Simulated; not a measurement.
```yaml
crystal:
  lattice:
    - [5.19963, 0.00000, 0.00000]
    - [-2.59981, 4.50301, 0.00000]
    - [0.00000, 0.00000, 2.91036]
  atoms:
    - { symbol: Ta, position: [0.33333, 0.66667, 0.50000] }
    - { symbol: Ta, position: [0.66667, 0.33333, 0.50000] }
    - { symbol: Ta, position: [0.00000, 0.00000, 0.00000] }
    - { symbol: N, position: [0.39241, 0.00000, 0.00000] }
    - { symbol: N, position: [0.60759, 0.60759, 0.00000] }
    - { symbol: N, position: [0.00000, 0.39241, 0.00000] }
```

Space group P-62m.

Method: DFT r2SCAN, scalar-relativistic, plane waves, PAW.

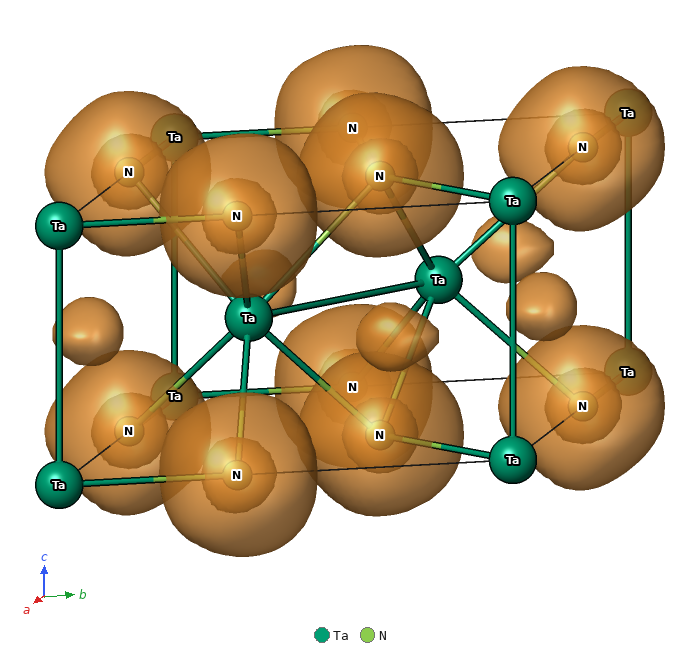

TaN. Isosurface of the ELF at 0.65 (orange), seen slightly off an axis. Only the valence region is drawn (cores and ρ < 0.01 e/Å³ removed). Sticks mark near contacts.

### Identify the bonds, lone pairs and shells in this picture.

The surface consists of three regions wrapped around N (the valence shell of each) and three pockets between the atoms, centred on no nucleus (multi-centre or interstitial), counted in one cell of 6 atoms. Any copies at cell faces, edges or corners count once. Along the contacts the grid gives the following. Ta–N (2.04 Å): the ELF peaks at about 0.85 in the valence shell of N, 0.6 Å from its nucleus, and is about 0.30 at the midpoint. Ta–Ta (2.91 Å): the ELF is about 0.20 at the midpoint (no localised pair shows between them).

### Metal or insulator at this level of theory?

It has no gap at the Fermi level in this calculation; for some compounds with open d or f shells that is a failure of the functional, or of the magnetic order tried, and not a property.

Time and hardware: a run of the r2SCAN cell relaxation behind this (6 atoms in its input) needed 2.3 min of wall time on one thread of Intel Xeon 6975P-C (Granite Rapids), with a peak memory of 0.72 GiB. Command: `dft run input.yaml --threads 1 --pin off --max-ram 2560MiB --backend cpu --events-out ev --progress --plain --runs-dir out`. The host was shared, and the program was a development build.
